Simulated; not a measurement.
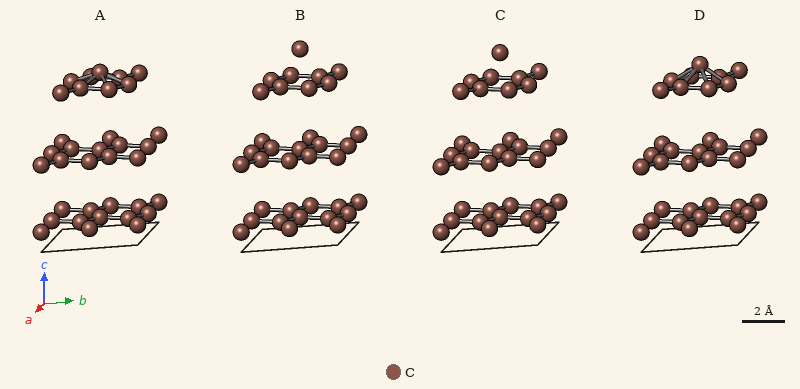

4 geometries from one constrained relaxation of a slab of composition C (cut from the R-3m phase), in shuffled order. Style: ball-and-stick. Shown: the cell of the calculation, outlined in the plane, without the vacuum (origin shifted), slightly off an axis.

Case: C put at a hollow C-C site. The slab is the (0 0 1) face of C with C on it. 8 atoms are held fixed.

Computed with DFT PBE+D3(BJ), scalar-relativistic, plane waves, PAW. (plane-wave cutoff 420 eV; k-point mesh 6 × 6 × 1; occupations gaussian; smearing width 0.05 eV; collinear spin; dipole correction; atoms relaxed in a fixed cell; force threshold 0.03 eV/Å; at most 70 steps)

### Put them in the order of the run, from the start to the converged end.

A, D, C, B. They are steps 0, 2, 5, 12, at +8.439 eV per cell of the calculation, +3.632 eV per cell of the calculation, +0.147 eV per cell of the calculation relative to the last. Over 11 accepted moves (12 points after the start) the energy falls by 8.439 eV per cell of the calculation. The largest force component goes from 15 to 0.027 eV/Å. 1 step only repeated the SCF at the same geometry. The atom that moves furthest is a C atom (1.17 Å along the normal (+c)). The cell doesn't change. Near-neighbour distances that change, for instance: C–C 1.522 → 2.176 Å, C–C 1.423 → 1.418 Å. Near contacts open, among them: C–C (1.52 → 2.18 Å). The program noted that the starting moments weren't kept. The run may lie on a higher electronic state than the lowest, so the end point isn't shown to be the ground-state structure. Cost: 6.6 min on 4 threads of Arm Neoverse V2, with other jobs on the host, peak memory 1.4 GiB.

Limits of the set-up: the periodic images lie only 4.9 Å apart, so the values are limited by the cell's size.
